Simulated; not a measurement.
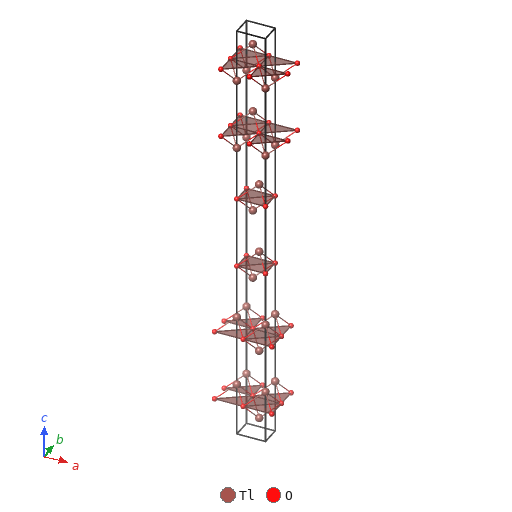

System: Tl₂O, space group R-3m (No. 166). The picture shows the conventional cell.

Starting cell:
```yaml
crystal:
  lattice:
    - [1.80977, 1.04487, 12.69481]
    - [-1.80977, 1.04487, 12.69481]
    - [0.00000, -2.08975, 12.69481]
  atoms:
    - { symbol: Tl, position: [0.28991, 0.28991, 0.28991] }
    - { symbol: Tl, position: [0.71009, 0.71009, 0.71009] }
    - { symbol: Tl, position: [0.12307, 0.12307, 0.12307] }
    - { symbol: Tl, position: [0.87693, 0.87693, 0.87693] }
    - { symbol: O, position: [0.41672, 0.41672, 0.41672] }
    - { symbol: O, position: [0.58328, 0.58328, 0.58328] }
```

How it was computed, with an electronic-structure code: plane-wave density functional theory, PAW datasets, Gaussian smearing 0.05 eV: equation of state, the given zero-pressure cell scaled in volume with shape and atoms relaxed (as far as symmetry leaves them free). Level: RPBE with D4, no spin polarisation. The state reached is without moments.

```tsv
setting	value
exact exchange fraction	0
fraction rule	fixed
exchange screening	0 1/Å
wave cutoff	420 eV
k mesh	8×8×8
```

V(given) is 24.01 Å³/atom.

Describe the result: the energy above the given cell and pressure against V/V(given). The V/V(given) takes the values 0.96, 0.98, 1.00, 1.02, 1.04.

The energy above the given cell is 2.71 meV/atom at V/V(given) 0.96 and 2.17 meV/atom at 1.04; the lowest computed point is at V/V(given) 1.00 (0.00 meV/atom), and no other minimum shows. The pressure falls from 0.96 GPa at V/V(given) 0.96 to −0.65 GPa at 1.04, and changes sign near 1.00. The bulk modulus is 20.2 GPa. The gap on the k mesh is 0.487 eV.

| V/V(given) | energy above the given cell (meV/atom) | pressure (GPa) |
| --- | --- | --- |
| 0.96 | 2.71 | 0.96 |
| 0.98 | 0.62 | 0.44 |
| 1.00 | 0.00 | −0.01 |
| 1.02 | 0.58 | −0.38 |
| 1.04 | 2.17 | −0.65 |

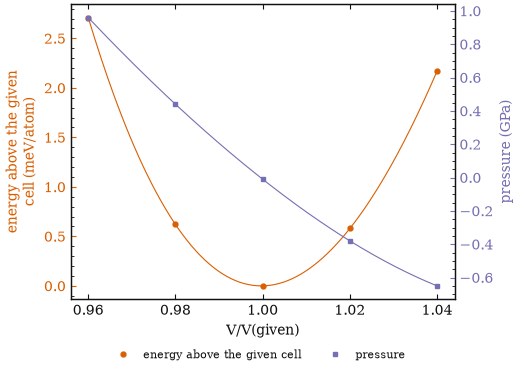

Keep in mind: a gap on the mesh alone may be smaller or close between its points; no spin-orbit coupling, which matters for these elements.

Time and hardware: 5 of the runs behind this (inputs of 6 atoms) needed 23 to 37 s of wall time each (median 35 s), on 4 threads of Arm Neoverse V2. Launch command: `dft run input.yaml --threads 4 --pin off --max-ram 8192MiB --backend cpu --events-out ev --progress --plain --runs-dir out`. The hosts were shared, so the times are rough. The program was a development build.
